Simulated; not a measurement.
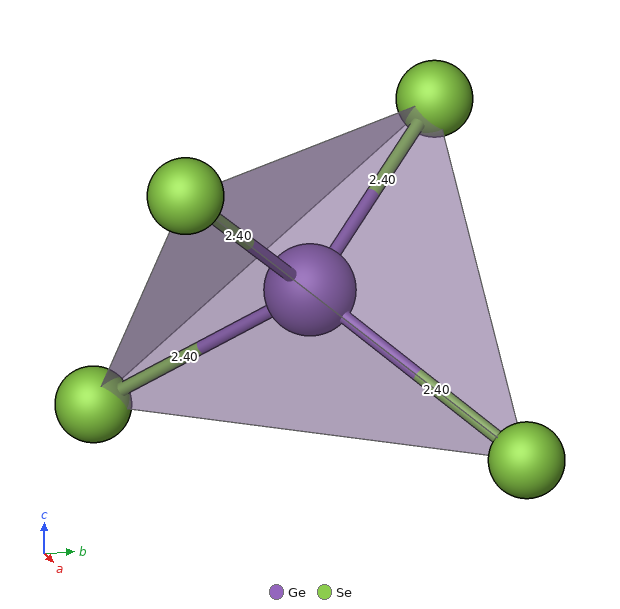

Coordination of Ge in GeSe2 (I-42d); bond lengths in Å. Shape measures S are computed against regular polyhedra or, for capped shapes, the nearer of the equal-edge and equal-bond forms. Source: coordinates from a relaxation with the program, DFT PBE, scalar-relativistic, plane waves, PAW.

Question: Name the coordination polyhedron and say how regular it is.

Answer: GeSe4: a slightly distorted tetrahedron (coordination number 4, S = 0.74; next best see-saw, S = 6.9).

Question: Estimate τ4 from the two largest angles.

Answer: The largest angles are 119.3° and 119.3°, so τ4 = 0.86 (1 for a tetrahedron, 0 for a square plane).

Question: Does the central atom sit at the centroid of its ligands?

Answer: Yes, to within 0.01 Å; the site symmetry is -4.

A run of the PBE cell relaxation behind this (6 atoms in its input) took 38 s of wall time on 4 threads of Arm Neoverse V1, with a peak memory of 0.67 GiB. The host was shared with other jobs. The program was a development build.
